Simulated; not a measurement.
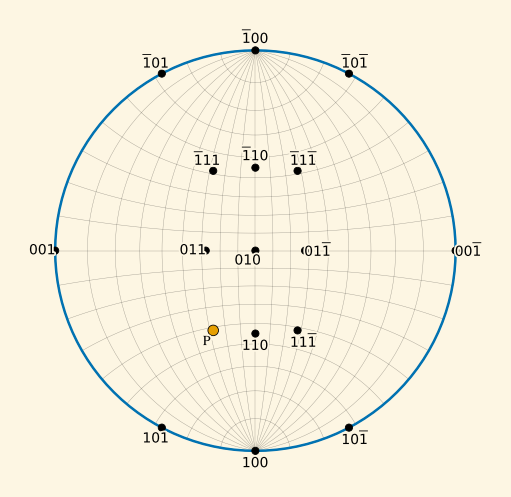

Crystal: SnF4, the geometry relaxed at fixed volume with the program, DFT PBE+D3(BJ), scalar-relativistic, plane waves, PAW. Stereographic projection of plane normals (upper hemisphere) centred on (0 1 0). The drawing is computed from the coordinates (standard cell, symmetry found to 0.002 Å).

a = 4.109 Å, b = 4.109 Å, c = 7.774 Å, α = 90.00°, β = 90.00°, γ = 90.00°.

Q: Index the pole marked P.

A: P is (1 1 1), 48.5° from the centre.

Q: Which zone does the coloured great circle trace?

A: The zone [0 1 0]: its poles satisfy k = 0.

Q: What is the angle between the normals of (1 0 −1) and (−1 0 1), and what are their d_hkl = 1/|g|?

A: 180.0°; d = 3.633 Å and 3.633 Å.

The PBE+D3(BJ) fixed-volume relaxation behind this (5 atoms in its input) took 46 s (wall time) on one thread of Arm Neoverse V2. The host was shared, and the program was a development build.
